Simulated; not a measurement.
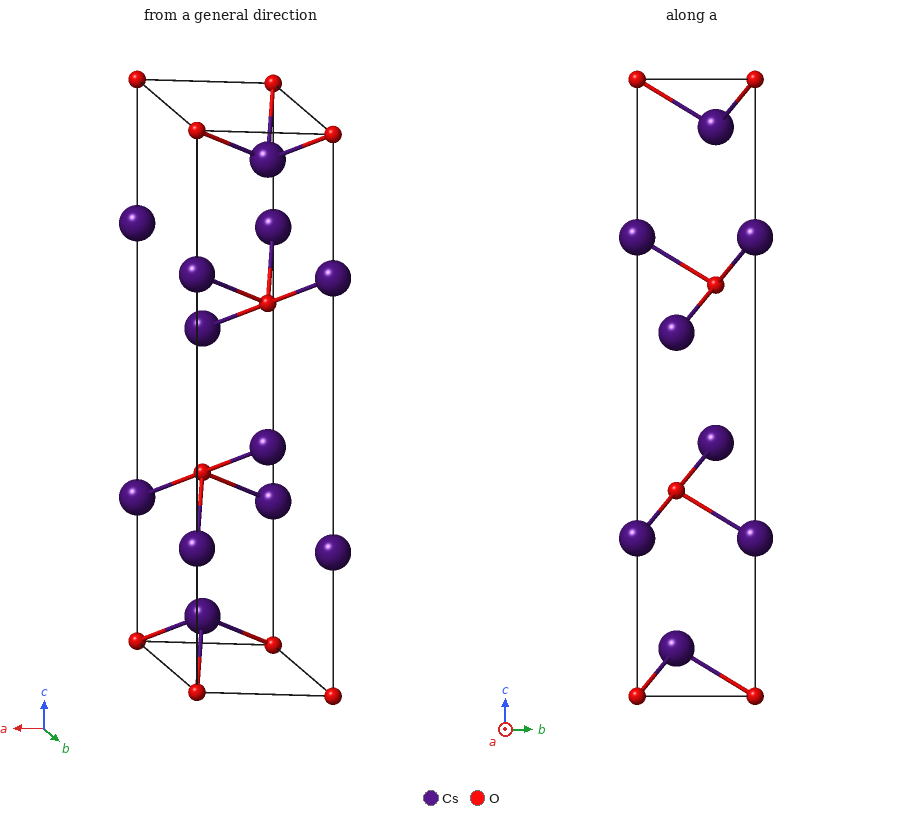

This ball-and-stick model is shown from a general direction and along the a axis. The edges of the conventional unit cell are marked.

Lattice parameters: a = 4.13 Å, b = 4.13 Å, c = 18.71 Å, α = 90.00°, β = 90.00°, γ = 120.00°.

Question: Formula?

Answer: Cs2O. The cell holds 6 Cs, 3 O, counting shared atoms by their share.

Question: To which lattice type does it belong?

Answer: Rhombohedral (trigonal R) lattice; the crystal system is trigonal.

Question: Identify the space group.

Answer: R-3m (No. 166), with Cs on 6c and O on 3a.

Question: How is Cs coordinated?

Answer: Three O in a trigonal pyramidal arrangement at about 2.8 Å.

Question: How do the bonded atoms link up through the crystal?

Answer: The contacts within bonding distance build Cs2O layers parallel to (001).

The cell started as a structure as deposited in the Crystallography Open Database. The cell was then strained or its atoms displaced on purpose. A calculation with the program used it as input.

Run time: the PBEsol single point behind this (3 atoms in its input) took 9.2 s (wall time) on one thread (processor not recorded). The program was a development build.
